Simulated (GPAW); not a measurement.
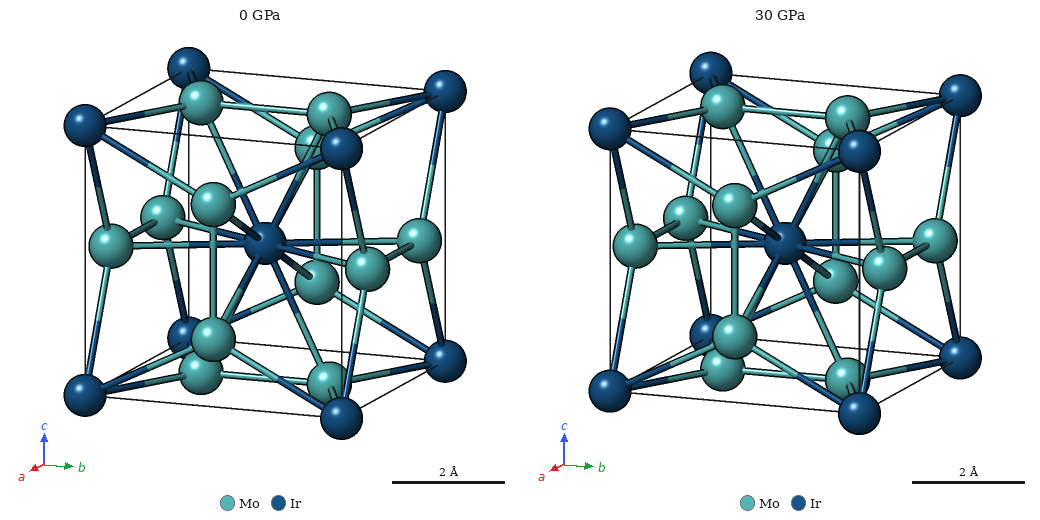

Mo₃Ir, Cr₃Si (A15) type, space group Pm-3n (No. 223), relaxed (cell and atoms) under a series of hydrostatic pressures; the conventional cell is drawn at the lowest and the highest, to one scale (sticks follow a distance rule). The start was a structure listed in the Materials Project. It needn't be the stable form of this composition.

Alike in all runs: GPAW 26.7.0; functional PBEsol; potentials PAW data sets generated in the run's folder for this functional; cutoff 600 eV; k mesh 4 × 4 × 4 on the run's cell of 8 atoms; occupations fermi-dirac, width 0.05 eV; no spin polarisation; no spin-orbit coupling.

```tsv
pressure (GPa)	volume (Å³/atom)	a (Å)
0.0	15.104	4.944
2.0	15.005	4.933
5.0	?	?
9.9	14.641	4.893
20.1	14.232	4.847
30.0	13.887	4.807
```

### Fit a third-order Birch-Murnaghan equation to the rows given and use it to fill in the volume that is left out.

The fit gives V0 = 15.10 Å³/atom, B0 = 298 GPa and B0′ = 4.3, which puts the volume at 5.0 GPa at 14.86 Å³/atom. The run gave volume 14.863 Å³/atom; a 4.917 Å.

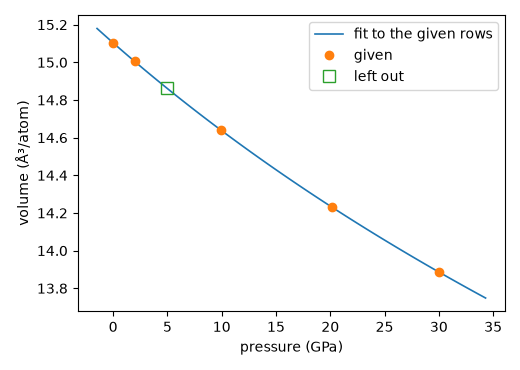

Volume against pressure, with the fit. The structure was kept in its own symmetry, so a change to another phase within this range wouldn't be seen.

Caveat: the grids may change between steps; spin-orbit coupling is left out, which matters for Ir, if less for volumes and forces than for levels.

Time and hardware: 6 timed runs behind this (PBEsol cell relaxation; inputs of 8 atoms) took 7.6 to 10 min of wall time each (median 8 min), on one thread of Arm Neoverse V1. The hosts were shared, so the times are rough.
